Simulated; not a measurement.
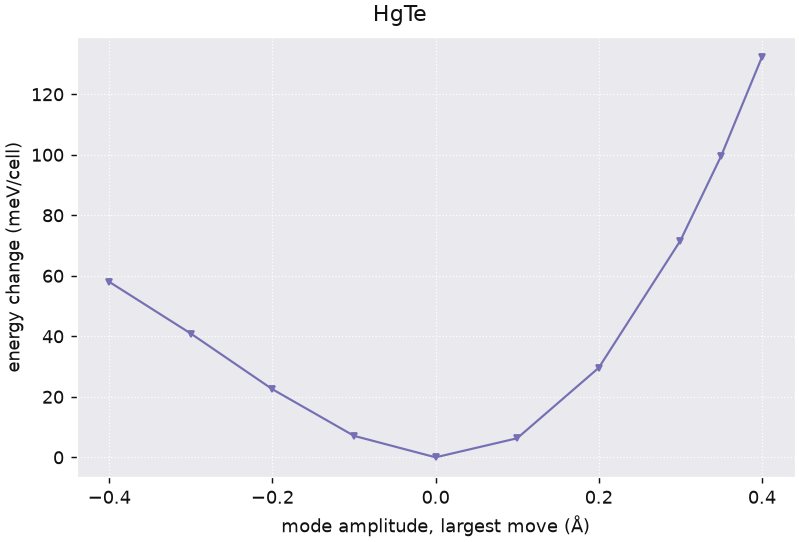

The plot gives the computed energy change against mode amplitude for HgTe, space group Cmcm (No. 63).

The given structure:
```
CELL_PARAMETERS angstrom
2.95349 -3.39214 0.00000
2.95349 3.39214 0.00000
0.00000 0.00000 5.85469
ATOMIC_POSITIONS crystal
Hg 0.32353 0.67647 0.75000
Hg 0.67647 0.32353 0.25000
Te 0.77004 0.22996 0.75000
Te 0.22996 0.77004 0.25000
```

Displacement pattern for amplitude 1 (x, y, z for each atom, in the order of the cell):
```
atom     x      y     z
 Hg1  0.00  -1.00  0.00
 Hg2  0.00   1.00  0.00
 Te3  0.00  -0.55  0.00
 Te4  0.00   0.55  0.00
```

Computed with an electronic-structure code: a normal mode of the cell frozen into a crystal at growing amplitude, by plane-wave density functional theory with PAW datasets, free energies less that of the undisturbed cell, pressure positive in compression; scalar-relativistic. Level: r2SCAN, no spin polarisation.

wave cutoff 500 eV; k mesh 12×12×8; occupations Gaussian; smearing width 0.15 eV; k shift (0, 0, 0) (mesh steps); start relaxed.

From this curve and the settings, what does the calculation give for the force along the mode and pressure at the same points?

The force along the mode goes from 0.1518 eV/Å at mode amplitude −0.40 Å to −0.7032 eV/Å at 0.40 Å, not monotonically, with a high of 0.1844 eV/Å at −0.30 Å, and changes sign near 0.01 Å. The pressure goes from 0.301 GPa at mode amplitude −0.40 Å to −0.303 GPa at 0.40 Å, not monotonically, with a high of 0.311 GPa at −0.30 Å and a low of −0.347 GPa at 0.30 Å, and changes sign near 0.00 Å.

| mode amplitude, largest move (Å) | force along the mode (eV/Å) | pressure (GPa) |
| --- | --- | --- |
| −0.40 | 0.1518 | 0.301 |
| −0.30 | 0.1844 | 0.311 |
| −0.20 | 0.1775 | 0.257 |
| −0.10 | 0.1215 | 0.151 |
| 0.00 | 0.0120 | 0.005 |
| 0.10 | −0.1439 | −0.155 |
| 0.20 | −0.3266 | −0.288 |
| 0.30 | −0.5135 | −0.347 |
| 0.35 | −0.6060 | −0.339 |
| 0.40 | −0.7032 | −0.303 |

Cost: 10 of the runs behind this (r2SCAN single point; inputs of 4 atoms) needed 15 to 21 s of wall time each (median 16 s), on 2 threads of AMD EPYC 9R45 (Zen 5). Launch command: `dft run input.yaml --threads 2 --pin off --max-ram 5120MiB --backend cpu --events-out ev --progress --plain --runs-dir out`. The hosts were shared, so the times are rough. The program was a development build.
